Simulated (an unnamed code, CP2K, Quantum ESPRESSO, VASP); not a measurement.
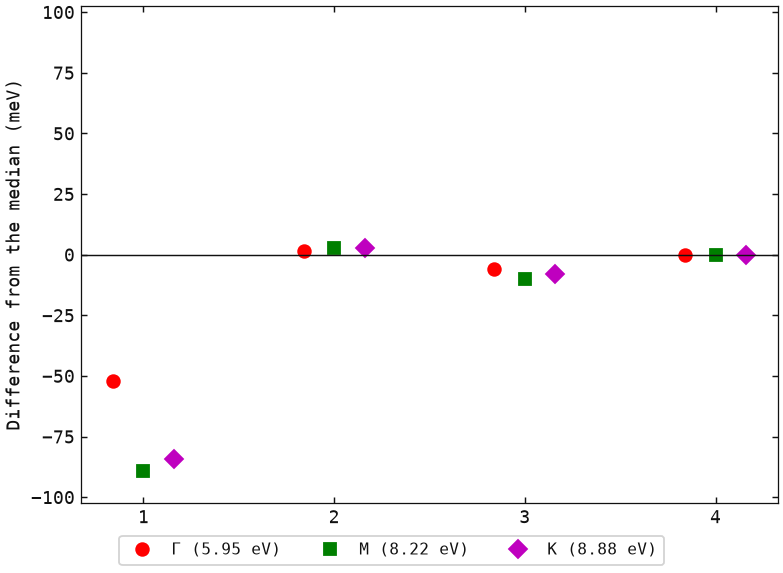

Lowest conduction level at each named k point, counted from the valence-band top at K, for SiO₂, space group P3_121 (No. 152), 9 atoms in the cell; a = 4.915 Å, c = 5.431 Å (hexagonal axes). Four programs ran PBE (no spin polarisation, no spin-orbit coupling) on the same cell and 6×6×5 k mesh. The plot shows each result less the median of the plane-wave and all-electron runs, which the legend gives. The cell is at 5 GPa in unnamed-code LAPW.

Q: The programs are unnamed-code LAPW, CP2K, Quantum ESPRESSO and VASP. Which number lies farthest out, and which program is it likely to be?

A: Number 1, off by −89 meV at M; it is CP2K (local basis). The numbers: 1 CP2K; 2 unnamed-code LAPW; 3 VASP; 4 Quantum ESPRESSO.

The plane-wave and all-electron programs (unnamed-code LAPW, Quantum ESPRESSO and VASP) agree within 13 meV at these points. CP2K departs by up to −89 meV (at M).

```
         program          kind  valence electrons  Γ (eV)  M (eV)  K (eV)
            CP2K   local basis                 48   5.902   8.130   8.795
    unnamed LAPW  all-electron                  –   5.956   8.222   8.882
            VASP   plane waves                 48   5.948   8.209   8.871
Quantum ESPRESSO   plane waves                 48   5.954   8.219   8.879
```

Settings. POTENTIAL_UZH Si GTH-PBE-q4, O GTH-PBE-q6; TZVP-MOLOPT-PBE-GTH basis, Fermi-Dirac smearing of 0.05 eV (CP2K 2026.2). all-electron LAPW, Fermi-Dirac smearing of 0.05 eV (unnamed code). VASP PAW PBE potentials, release 64 (Si, O), 520 eV cutoff, Fermi-Dirac smearing of 0.05 eV (VASP 6.6.1). SSSP 1.3 efficiency PBE, 748 eV cutoff, Fermi-Dirac smearing of 0.05 eV (Quantum ESPRESSO 7.5).

LDA, GGA and most meta-GGA functionals understate gaps. CP2K: the basis of atomic orbitals isn't converged, which shifts gaps and empty levels.

How long it took:

|  | unnamed code | CP2K | Quantum ESPRESSO | VASP |
| --- | --- | --- | --- | --- |
| wall time | 29 s | – | – | – |
| run on | 8 threads | 1 thread | 1 thread | 1 core |
| processor | Intel Xeon Platinum 8259CL (Skylake/Cascade Lake) | Arm Neoverse V1 | Arm Neoverse V2 | Intel Xeon Platinum 8488C (Sapphire Rapids) |
| launch command | `dft run input.yaml --threads 8 --pin off --max-ram 24576MiB --backend cpu --events-out ev --progress --plain --runs-dir out` | `OMP_NUM_THREADS=1 cp2k.psmp -i sio2_scf.inp -o sio2_scf.out` | several commands | `mpirun -np 1 vasp_std > vasp.out` |

Each run was timed once on a shared host, so it is rough. A time includes anything else that the run computed. The unnamed code was a development build.
